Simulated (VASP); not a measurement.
## Energy of HgF along an even scaling of the cell

System: HgF (I4/mmm, 4 atoms in the cell).
Method: Kohn-Sham DFT of a periodic cell, PBE, VASP PAW PBE potentials, recommended, no spin polarisation (VASP 6.6.1).

The 7 runs differ only in the geometry, by an even scaling of the cell at fixed fractional positions. The structure derives from an entry of the Crystallography Open Database.

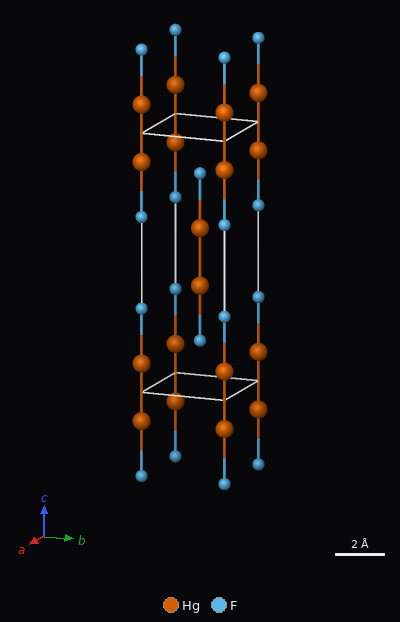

Figure 1. The structure of run 4 (ball-and-stick view of the cell 2 times as large as that of the calculation, set on its symmetry axes, seen slightly off an axis).

## INCAR of run 4
```
ALGO = Normal
EDIFF = 1E-7
ENCUT = 520
GGA = PE
ISIF = 2
ISMEAR = -1
LASPH = True
LCHARG = False
LREAL = False
LWAVE = False
NBANDS = 27
NELM = 60
PREC = Accurate
SIGMA = 0.05
```

## KPOINTS of run 4
```
k-points
0
Gamma
  10 10 10
```

## POSCAR of run 4
```
HgF
1.0
   -1.8300000000      1.8300000000      5.4500000000
    1.8300000000     -1.8300000000      5.4500000000
    1.8300000000      1.8300000000     -5.4500000000
Hg F
2 2
Direct
    0.8890000000      0.8890000000      0.0000000000
    0.1110000000      0.1110000000      0.0000000000
    0.6770000000      0.6770000000      0.0000000000
    0.3230000000      0.3230000000      0.0000000000
```

Command:
```bash
cat potpaw_PBE.64/Hg/POTCAR potpaw_PBE.64/F/POTCAR > POTCAR
mpirun -np 1 vasp_std > vasp.out
```

Run 6 has the same physical settings and fractional positions; its lattice vectors (Å) are:
```
  -1.854082    1.854082    5.521719
   1.854082   -1.854082    5.521719
   1.854082    1.854082   -5.521719
```

## Results, with one run withheld

```csv
run,volume per atom (Å³),"free energy per atom, from the lowest run given (meV)",pressure (GPa),gap on the mesh (eV)
1,17.156,69.79,10.51,1.47
2,17.521,47.82,8.28,1.44
3,17.886,30.63,6.31,1.39
4,18.252,17.71,4.56,1.35
5,18.617,8.56,3.00,1.31
6,18.982,?,?,?
7,19.347,0.00,0.38,1.23
```

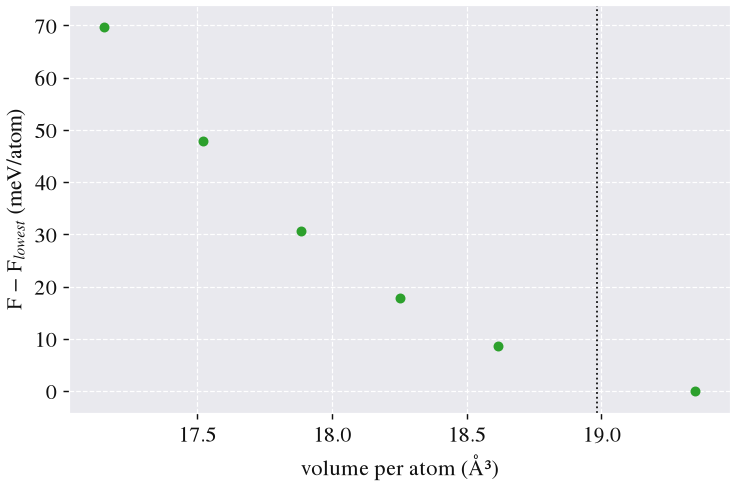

Figure 2. Free energy per atom of the runs given; the dotted line marks run 6.

Estimate the energy of run 6 from the others.

A cubic polynomial in V^(−2/3) (the Birch–Murnaghan form), fitted to the 6 runs given, misses them by at most 0.01 meV per atom. With x = V^(−2/3) − 0.14503 Å⁻², it reads F = 22.392 + 6408.8 x + 4.6566e+05 x² + 2.0845e+06 x³ (meV per atom). At run 6 it gives 2.79 meV per atom, and the run itself gives 2.78. The slope of the fit gives a pressure −dF/dV of 1.85 GPa there, and the run prints 1.62 GPa. The two needn't agree exactly: the fit is approximate, and the printed stress carries an error of its own. The fit has no minimum inside this range. The gap on the mesh goes, without turning, from 1.47 eV in run 1 to 1.23 eV in run 7; run 6 has 1.27 eV. These are gaps of this functional on this mesh, which can miss the band edges; they aren't the measured gap.

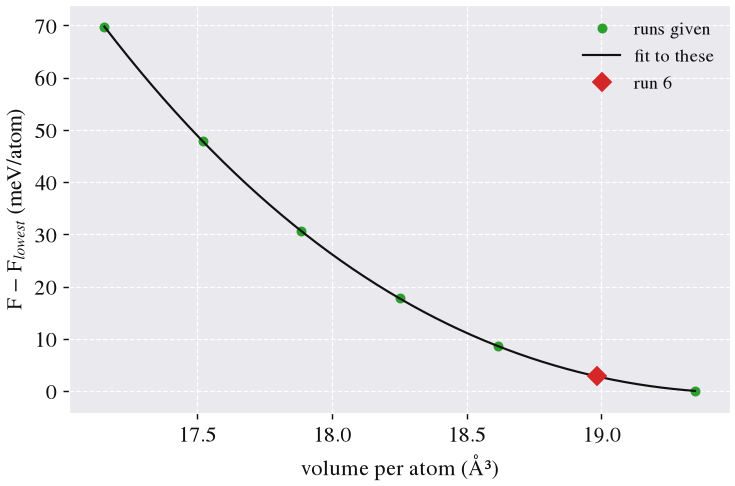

Figure 3. The fit and the withheld run.

## OSZICAR and lines of OUTCAR (run 6)
```
N       E                     dE             d eps       ncg     rms          rms(c)
DAV:   1     0.312205182169E+03    0.31221E+03   -0.20213E+04  5508   0.136E+03
DAV:   2     0.513703117122E+01   -0.30707E+03   -0.29355E+03  5851   0.358E+02
DAV:   3    -0.110055457284E+02   -0.16143E+02   -0.16037E+02  6178   0.876E+01
DAV:   4    -0.111033991065E+02   -0.97853E-01   -0.97808E-01  5941   0.686E+00
DAV:   5    -0.111037420818E+02   -0.34298E-03   -0.34297E-03  5919   0.381E-01    0.113E+01
DAV:   6    -0.852306746793E+01    0.25807E+01   -0.69491E+00  7305   0.355E+01    0.769E+00
DAV:   7    -0.854697470612E+01   -0.23907E-01   -0.13983E+00  5653   0.892E+00    0.492E+00
DAV:   8    -0.851243803793E+01    0.34537E-01   -0.34272E-01  5921   0.459E+00    0.110E+00
DAV:   9    -0.849170689917E+01    0.20731E-01   -0.74777E-02  6845   0.309E+00    0.222E-01
DAV:  10    -0.849241623583E+01   -0.70934E-03   -0.96316E-03  5644   0.790E-01    0.129E-01
DAV:  11    -0.849248421534E+01   -0.67980E-04   -0.25401E-04  5936   0.131E-01    0.524E-02
DAV:  12    -0.849255876189E+01   -0.74547E-04   -0.51567E-05  5646   0.536E-02    0.116E-02
DAV:  13    -0.849255968930E+01   -0.92740E-06   -0.23499E-06  6057   0.105E-02    0.375E-03
DAV:  14    -0.849255976870E+01   -0.79398E-07   -0.49144E-07  5899   0.586E-03
   1 F= -.84925598E+01 E0= -.84925597E+01  d E =-.111199E-06
[... from OUTCAR:]
  free energy    TOTEN  =        -8.49255977 eV
  energy without entropy =       -8.49255966  energy(sigma->0) =       -8.49255971
 E-fermi :  -0.1649     XC(G=0):  -9.6703     alpha+bet : -5.8173
  free  energy   TOTEN  =        -8.4925597687 eV
  energy  without entropy=       -8.4925596575  energy(sigma->0) =       -8.49255971
```

Notes: Spin–orbit coupling is left out, which matters for Hg.

Wall-clock times with 4 atoms in the input: PBE equation of state (6 runs), 2.5 to 2.8 min each; PBE single point, 2.7 min. They ran on one MPI rank of Intel Xeon 6975P-C (Granite Rapids). Each time covers all that its run computed. The hosts were shared with other jobs.
